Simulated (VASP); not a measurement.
Crystal: Li2Se, the geometry relaxed with VASP, VASP Kohn-Sham DFT of a periodic cell, BLYP with D4, VASP PAW PBE potentials, recommended.

```xyz
12
Lattice="5.9375 0.0000 0.0000 0.0000 5.9375 0.0000 0.0000 0.0000 5.9375" Properties=species:S:1:pos:R:3 pbc="T T T"
Se    0.0000    0.0000    0.0000
Li    1.4844    1.4844    4.4531
Li    1.4844    4.4531    4.4531
Se    0.0000    2.9687    2.9687
Li    1.4844    4.4531    1.4844
Li    1.4844    1.4844    1.4844
Se    2.9687    0.0000    2.9687
Li    4.4531    1.4844    1.4844
Li    4.4531    4.4531    1.4844
Se    2.9687    2.9687    0.0000
Li    4.4531    4.4531    4.4531
Li    4.4531    1.4844    4.4531
```

What does its first Brillouin zone look like, and which path through it is standard?

Answer. It has a face-centred cubic lattice (cF; extended symbol cF2). The zone is a truncated octahedron in its combinatorial type: 14 faces (6 with 4 edges, 8 with 6 edges), 36 edges, 24 vertices. Path: Γ–X–U | K–Γ–L–W–X.

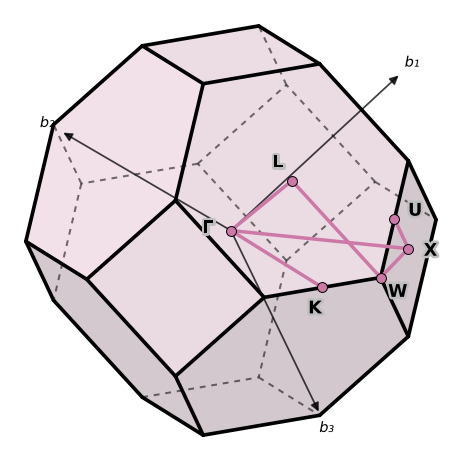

Labels and path follow the convention of Hinuma et al. (2017), as computed by seekpath; the arrows show the directions of the reciprocal primitive vectors b₁, b₂, b₃, in which coordinates are given; lengths include the factor 2π.

```
point   k₁   k₂   k₃  length of k (1/Å)
    Γ    0    0    0              0.000
    X  1/2    0  1/2              1.058
    L  1/2  1/2  1/2              0.916
    W  1/2  1/4  3/4              1.183
    K  3/8  3/8  3/4              1.122
    U  5/8  1/4  5/8              1.122
```

The BLYP+D4 cell relaxation behind this (3 atoms in its input) took 2.5 min on one MPI rank of Intel Xeon Platinum 8488C (Sapphire Rapids). The command was `mpirun -np 1 vasp_std > vasp.out`. The host was shared with other jobs, which can slow a run.
